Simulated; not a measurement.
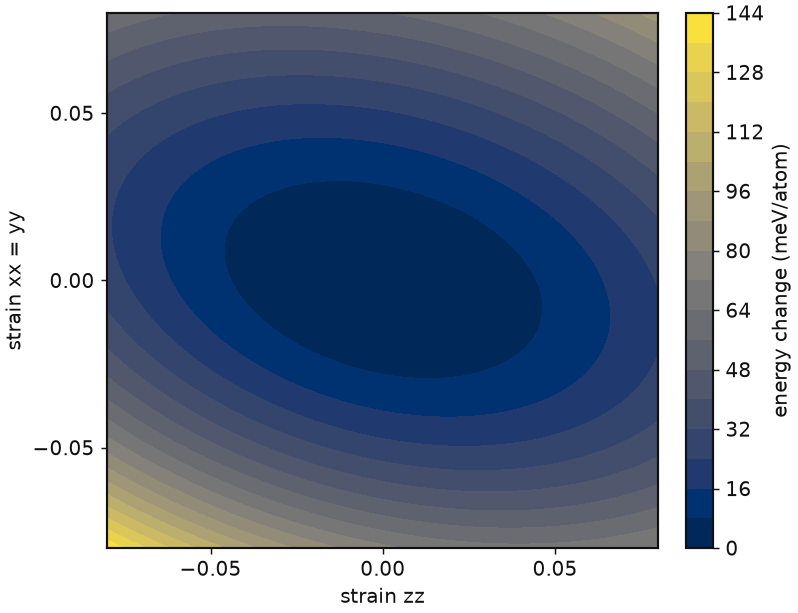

The picture above shows the map of the energy change over strain zz and strain xx = yy.

Method: biaxial strain in the xy plane and strain along z of a crystal, fractional coordinates fixed, by plane-wave density functional theory with PAW datasets, free energies less that of the undisturbed cell, pressure positive in compression. Level: PBE, no spin polarisation.

### For which of these solids was it computed?
A. Ag, Fm-3m (No. 225), 17.1 Å³/atom
B. Li₂S, Fm-3m (No. 225), 15.5 Å³/atom
C. CaF₂, Fm-3m (No. 225), 13.6 Å³/atom

B, Li₂S: energy change from 0 meV/atom to 142 meV/atom. The others give: Ag, energy change from −8 meV/atom to 634 meV/atom; CaF₂, energy change from 0 meV/atom to 323 meV/atom.

For Ag, limits of the calculation: reference crystal is not relaxed.

For CaF₂, limits of the calculation: reference crystal is not relaxed.

For Li₂S, limits of the calculation: reference crystal is not relaxed.

Cost: 75 of the runs behind this (PBE single point) needed 0.56 to 12 s of wall time each (median 2.3 s), on one thread of various Arm Neoverse and Intel Xeon processors. The hosts were shared, so the times are rough. The program was a development build.
